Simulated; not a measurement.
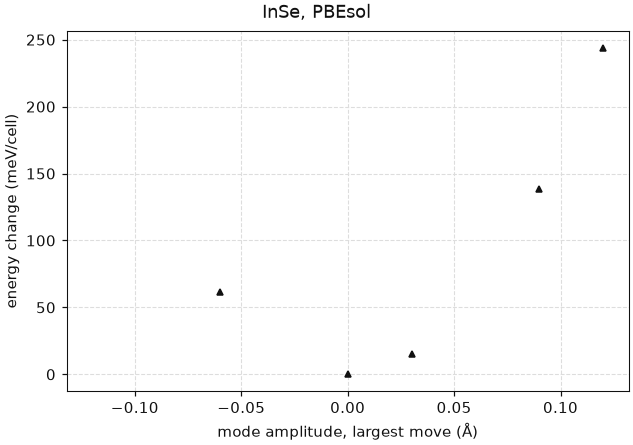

The picture above shows the energy change against mode amplitude for InSe, space group R3m (No. 160).

The given structure:
```
CELL_PARAMETERS angstrom
2.00439 1.15723 8.42919
-2.00439 1.15723 8.42919
0.00000 -2.31447 8.42919
ATOMIC_POSITIONS crystal
In 0.00119 0.00119 0.00119
In 0.11100 0.11100 0.11100
Se 0.61735 0.61735 0.61735
Se 0.82816 0.82816 0.82816
```

Displacement pattern for amplitude 1 (x, y, z for each atom, in the order of the cell):
| atom | x | y | z |
| --- | --- | --- | --- |
| In1 | 0.00 | 0.00 | −0.70 |
| In2 | 0.00 | 0.00 | −0.67 |
| Se3 | 0.00 | 0.00 | 1.00 |
| Se4 | 0.00 | 0.00 | 0.99 |

Computed with an electronic-structure code: a normal mode of the cell frozen into a crystal at growing amplitude, by plane-wave density functional theory with PAW datasets, free energies less that of the undisturbed cell; scalar-relativistic. Level: PBEsol, no spin polarisation.

wave cutoff 420 eV; k mesh 12×12×12; occupations Gaussian; smearing width 0.03 eV; k shift (0, 0, 0) (mesh steps); start relaxed.

The points at mode amplitude −0.12 Å and −0.09 Å are left out of the plot. What values does the calculation give there?

```json
{"mode amplitude, largest move (Å)": "-0.12", "energy change (meV/cell)": "244.6"}
{"mode amplitude, largest move (Å)": "-0.09", "energy change (meV/cell)": "138.5"}
```

Time and hardware: 7 of the runs behind this (PBEsol single point; inputs of 4 atoms) took 14 to 22 s of wall time each (median 16 s), on 2 threads of Intel Xeon 6975P-C (Granite Rapids). Launch command: `dft run input.yaml --threads 2 --pin off --max-ram 5120MiB --backend cpu --events-out ev --progress --plain --runs-dir out`. The hosts were shared, so the times are rough. The program was a development build.
